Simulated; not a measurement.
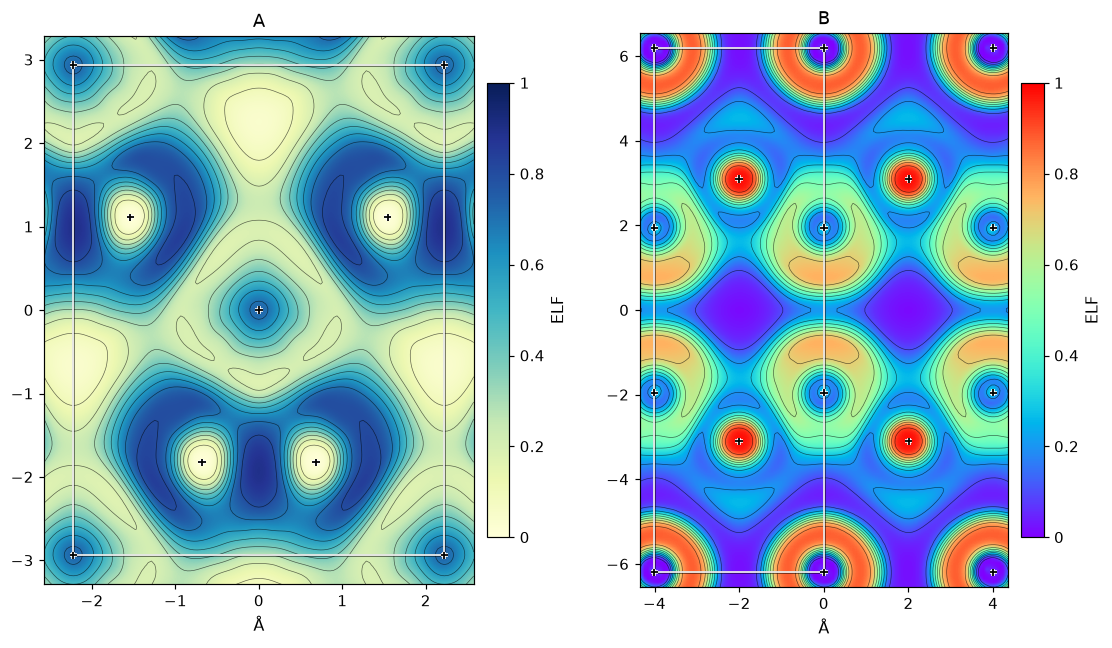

The electron localisation function of 2 systems, each on a plane through atoms (crosses mark nuclei in the plane).

These are results of an electronic-structure code, Kohn-Sham DFT of a periodic cell, LDA, built-in PAW, not measurements.

System 1: YNiC$_{2}$, the (100) plane of the conventional cell. Space group Amm2; a structure from a database of computed crystals, not necessarily the ambient phase; the program warned that a starting moment wasn't kept; spin-polarised, but the moments vanished.

```
Y Ni C
1.0
     3.52374    0.00000    0.00000
     0.00000    4.44796    0.00000
     0.00000    0.00000    5.87558
Y Ni C
2 2 4
Direct
  0.00000 0.00000 0.00334
  0.00000 0.50000 0.50334
  0.50000 0.50000 0.11362
  0.50000 0.00000 0.61362
  0.50000 0.84662 0.30302
  0.50000 0.34662 0.80302
  0.50000 0.15338 0.30302
  0.50000 0.65338 0.80302
```

System 2: BaCo$_{2}$As$_{2}$, the (010) plane of the conventional cell. Space group I4/mmm; a structure from a database of computed crystals, not necessarily the ambient phase; computed pressure about −6 GPa in this cell; spin-polarised.

```yaml
crystal:
  lattice:
    - [4.00194, 0.00000, 0.00000]
    - [0.00000, 4.00194, 0.00000]
    - [0.00000, 0.00000, 12.39121]
  atoms:
    - { symbol: Ba, position: [0.00000, 0.00000, 0.00000] }
    - { symbol: Ba, position: [0.50000, 0.50000, 0.50000] }
    - { symbol: As, position: [0.00000, 0.00000, 0.34292] }
    - { symbol: As, position: [0.50000, 0.50000, 0.84292] }
    - { symbol: As, position: [0.50000, 0.50000, 0.15708] }
    - { symbol: As, position: [0.00000, 0.00000, 0.65708] }
    - { symbol: Co, position: [0.50000, 0.00000, 0.25000] }
    - { symbol: Co, position: [0.00000, 0.50000, 0.75000] }
    - { symbol: Co, position: [0.00000, 0.50000, 0.25000] }
    - { symbol: Co, position: [0.50000, 0.00000, 0.75000] }
```

Q: Which map belongs to which system?

A: Panel A is system 1, YNiC$_{2}$: the plane holds Ni and C. C–C (1.36 Å): the ELF peaks at about 0.90 between the atoms. Panel B is system 2, BaCo$_{2}$As$_{2}$: the plane holds Ba, As and Co. Co–As (2.31 Å): the ELF is about 0.45 at the midpoint.

Wall time of the runs: LDA band structure (5 atoms), 59 s on 2 threads of Intel Xeon Platinum 8375C (Ice Lake); LDA cell relaxation (4 atoms), 78 s on 2 threads of Intel Xeon Platinum 8488C (Sapphire Rapids). Launch command: `dft run input.yaml --threads 2 --pin off --max-ram 5632MiB --backend cpu --events-out ev --progress --plain --runs-dir out`. This isn't a like-for-like benchmark. The hosts were shared with other jobs. The program was a development build.
